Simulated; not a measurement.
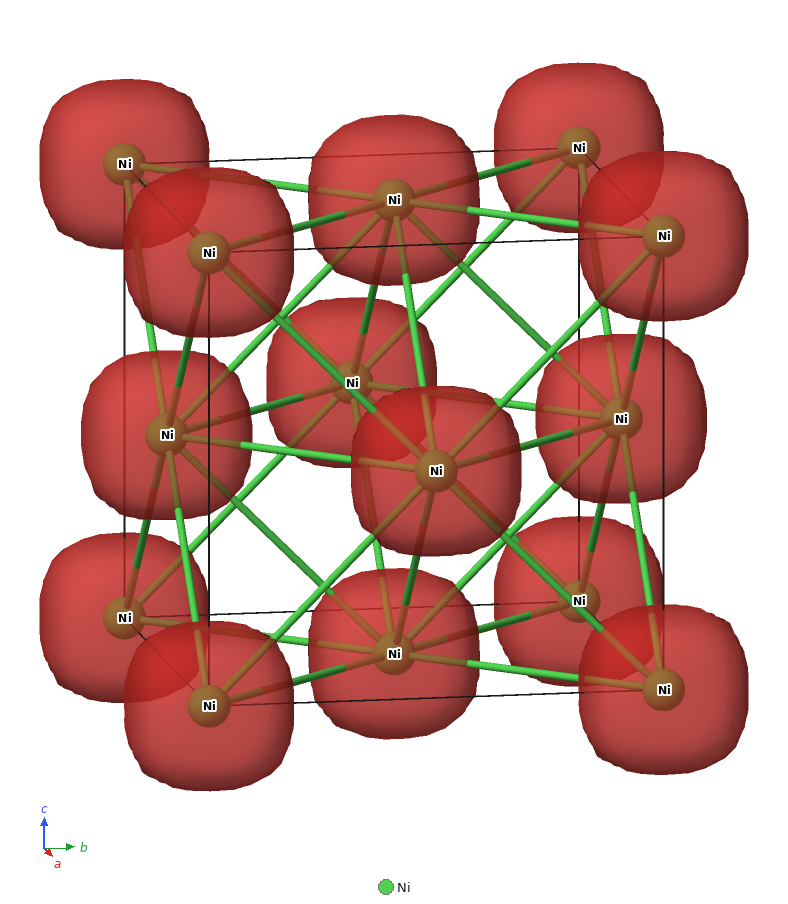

Ni. Isosurface of the magnetisation density (up minus down) at +0.1 e/Å³ (red), seen slightly off an axis. Sticks mark near contacts.

Space group Fm-3m; spin-polarised.

Computed with an electronic-structure code, DFT PBEsol, scalar-relativistic, plane waves, PAW.

```
CELL_PARAMETERS angstrom
3.46315 0.00000 0.00000
0.00000 3.46315 0.00000
0.00000 0.00000 3.46315
ATOMIC_POSITIONS crystal
Ni 0.50000 0.00000 0.50000
Ni 0.50000 0.50000 0.00000
Ni 0.00000 0.50000 0.50000
Ni 0.00000 0.00000 0.00000
```

Q: Describe the spin distribution.

A: The largest spin moments sit on Ni: +0.6 μB (×4) in one cell of 4 atoms: parallel moments (a ferromagnetic arrangement) in this solution. The cell of the calculation (2 atoms) carries 1.2 μB of net spin moment.

Time and hardware: the PBEsol single point behind this took 11 s of wall time on 2 threads of Intel Xeon Platinum 8259CL (Skylake/Cascade Lake). Shared host; development build.
